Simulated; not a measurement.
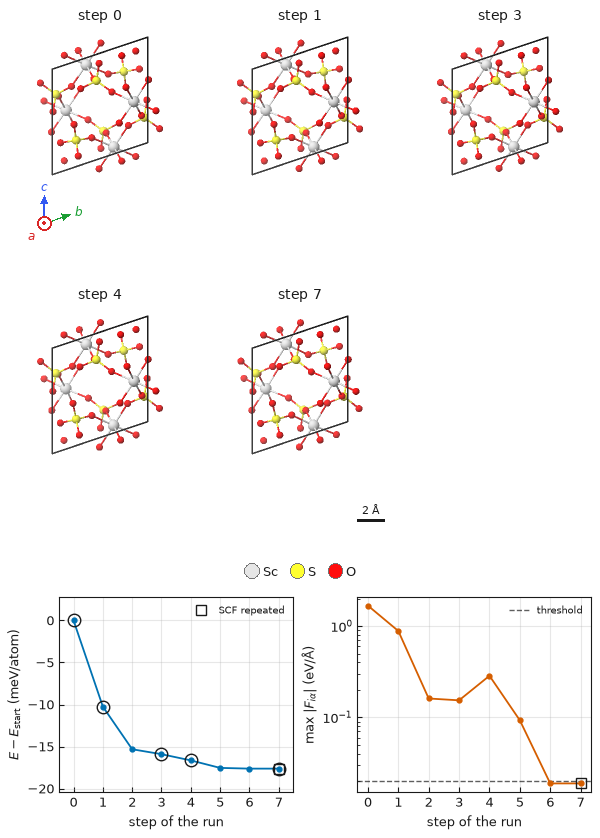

Frames of a relaxation of solid Sc2S3O12 (set up in R-3c), marked on the history of the run. A ball-and-stick model of the reduced cell, seen along the a axis. Lengths and directions refer to the drawn axes.

The calculation used an electronic-structure code, DFT, PBE, plane-wave PAW, default files, scalar-relativistic. (plane-wave cutoff 420 eV; k-point mesh 4 × 4 × 4; occupations fermi dirac; smearing width 0.02 eV; no spin polarisation; atoms relaxed in a fixed cell; force threshold 0.02 eV/Å; at most 60 steps)

> Describe the path.

The largest moves, 0.13 Å, are those of O atoms. Largest moves by element: O 0.13 Å, Sc 0.05 Å, S 0.02 Å. The cell stays as it was. Among the contacts that change: O–S 1.453 → 1.481 Å. Among the angles between lasting bonds that change: Sc–O–S 152.7° → 145.5°, O–Sc–O 89.6° → 93.3°, O–Sc–O 90.4° → 86.9°. The space group stays R-3c (No. 167). Over 6 accepted moves (7 points after the start) the energy falls by 17.6 meV per atom. The largest force component goes from 1.7 to 0.019 eV/Å. 1 step only repeated the SCF at the same geometry. The run took 6.5 min on 1 thread of Intel(R) Xeon(R) Platinum 8488C (Sapphire Rapids) (shared host), peak memory 1.4 GiB. From step 0 to 1: O atoms move most (0.02 Å), energy −10.2 meV per atom. From step 1 to 3: O atoms move most (0.04 Å), energy −5.7 meV per atom. From step 3 to 4: O atoms move most (0.05 Å), energy −0.7 meV per atom. From step 4 to 7: O atoms move most (0.04 Å), energy −1.0 meV per atom.

| step | E − E(0), meV/atom | largest force component, eV/Å | note |
| --- | --- | --- | --- |
| 0 | 0.00 | 1.6737 |  |
| 1 | -10.25 | 0.8835 |  |
| 2 | -15.32 | 0.1609 |  |
| 3 | -15.90 | 0.1536 |  |
| 4 | -16.64 | 0.2855 |  |
| 5 | -17.54 | 0.0928 |  |
| 6 | -17.62 | 0.0189 |  |
| 7 | -17.62 | 0.0189 | same geometry, SCF repeated |
